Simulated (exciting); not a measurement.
**Energy of MgB2 along an even scaling of the cell**

System: MgB2 (P6/mmm, 3 atoms in the cell).
Method: Kohn-Sham DFT of a periodic cell, PBEsol, all-electron LAPW+lo, shipped species files, no spin polarisation (exciting sodium).

The 7 runs differ only in the geometry, by an even scaling of the cell at fixed fractional positions. The structure derives from an entry of the Crystallography Open Database.

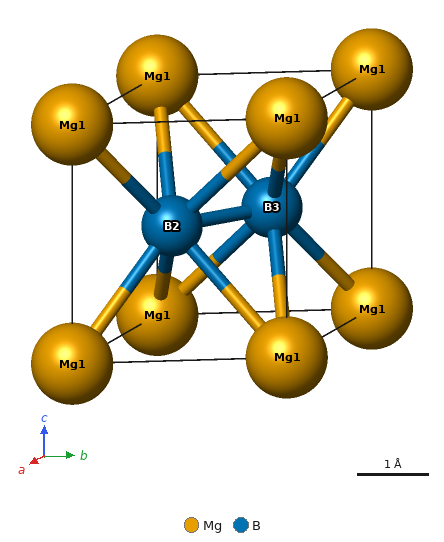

Figure 1. The structure of run 4 (ball-and-stick view of the cell of the calculation, seen slightly off an axis; atoms are numbered from 1 in the order of the input). An atom can appear more than once, as a periodic image.

### Input of run 4
```
<input>
  <title>MgB2</title>
  <structure speciespath="./" tshift="false">
    <crystal scale="1">
      <basevect>5.829805094471 0.000000000000 0.000000000000</basevect>
      <basevect>-2.914902547235 5.048759310971 0.000000000000</basevect>
      <basevect>0.000000000000 0.000000000000 6.657505137057</basevect>
    </crystal>
    <species speciesfile="Mg.xml" rmt="2">
      <atom coord="0.000000000000 0.000000000000 0.000000000000"/>
    </species>
    <species speciesfile="B.xml" rmt="1.45">
      <atom coord="0.666666666700 0.333333333300 0.500000000000"/>
      <atom coord="0.333333333300 0.666666666700 0.500000000000"/>
    </species>
  </structure>
  <groundstate do="fromscratch" ngridk="10 10 8" rgkmax="7" gmaxvr="14" lmaxapw="10" lmaxmat="10" lmaxvr="8" xctype="GGA_PBE_SOL" stype="Fermi Dirac" swidth="0.00183747" nempty="12" ValenceRelativity="iora*" epsengy="1e-05" epspot="1e-05" maxscl="60" tforce="true" outputlevel="normal"/>
  <properties>
    <chargedensityplot>
      <plot3d>
        <box grid="16 16 18">
          <origin coord="0 0 0"/>
          <point coord="1 0 0"/>
          <point coord="0 1 0"/>
          <point coord="0 0 1"/>
        </box>
      </plot3d>
    </chargedensityplot>
    <elfplot>
      <plot3d>
        <box grid="16 16 18">
          <origin coord="0 0 0"/>
          <point coord="1 0 0"/>
          <point coord="0 1 0"/>
          <point coord="0 0 1"/>
        </box>
      </plot3d>
    </elfplot>
    <exccplot>
      <plot3d>
        <box grid="16 16 18">
          <origin coord="0 0 0"/>
          <point coord="1 0 0"/>
          <point coord="0 1 0"/>
          <point coord="0 0 1"/>
        </box>
      </plot3d>
    </exccplot>
  </properties>
</input>
```

Command:
```bash
OMP_NUM_THREADS=1 exciting_smp
```

Lattice vectors (Å) and fractional positions of run 4:
```
   3.085000    0.000000    0.000000
  -1.542500    2.671688    0.000000
   0.000000    0.000000    3.523000
Mg  0.000000  0.000000  0.000000
B   0.666667  0.333333  0.500000
B   0.333333  0.666667  0.500000
```

Run 6 has the same physical settings and fractional positions; its lattice vectors (Å) are:
```
   3.125597    0.000000    0.000000
  -1.562798    2.706846    0.000000
   0.000000    0.000000    3.569361
```

### Results, with one run withheld

```csv
run,volume per atom (Å³),"free energy per atom, from the lowest run given (meV)"
1,9.098,8.41
2,9.292,2.10
3,9.485,0.00
4,9.679,1.74
5,9.873,7.03
6,10.066,?
7,10.260,26.84
```

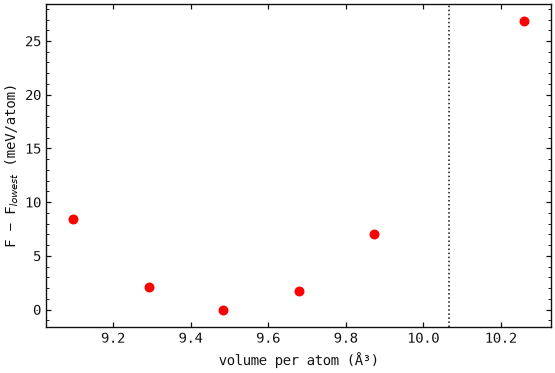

Figure 2. Free energy per atom of the runs given; the dotted line marks run 6.

Fit the runs given and predict run 6.

A cubic polynomial in V^(−2/3) (the Birch–Murnaghan form), fitted to the 6 runs given, misses them by at most 0.01 meV per atom. With x = V^(−2/3) − 0.22136 Å⁻², it reads F = 0.6152 − 716.65 x + 2.0924e+05 x² − 2.243e+05 x³ (meV per atom). At run 6 it gives 15.45 meV per atom, and the run itself gives 15.45. The fit has its minimum at 9.491 Å³ per atom, where V d²F/dV² gives 155 GPa. Cell shape and fractional positions are held, so this is the stiffness under even scaling; the relaxed bulk modulus wasn't computed.

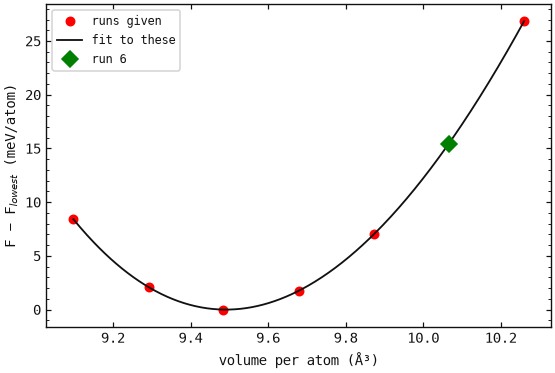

Figure 3. The fit and the withheld run.

### Some lines of the output (run 6)
```
[...]
 Absolute change in total energy   (target) :  0.978141E-04  ( 0.100000E-04)
 Total energy                               :      -249.37663772
 Fermi energy                               :         0.24854024
 DOS at Fermi energy (states/Ha/cell)       :        19.76965166
 Absolute change in total energy   (target) :  0.393691E-04  ( 0.100000E-04)
 Total energy                               :      -249.37663018
 Fermi energy                               :         0.24854023
 DOS at Fermi energy (states/Ha/cell)       :        19.76964237
 Absolute change in total energy   (target) :  0.754734E-05  ( 0.100000E-04)
 Total energy                               :      -249.37663069
 DOS at Fermi energy (states/Ha/cell)       :        19.76964049
 Absolute change in total energy   (target) :  0.511917E-06  ( 0.100000E-04)
 Total energy                               :      -249.37663064
 DOS at Fermi energy (states/Ha/cell)       :        19.76964032
```

Wall times with 3 atoms in the input: PBEsol equation of state (6 runs), 4.4 to 8.1 min each; PBEsol single point, 7 min. They ran on one thread of Intel Xeon Platinum 8488C (Sapphire Rapids). Each time covers all that its run computed. The hosts were shared with other jobs, which can slow a run.
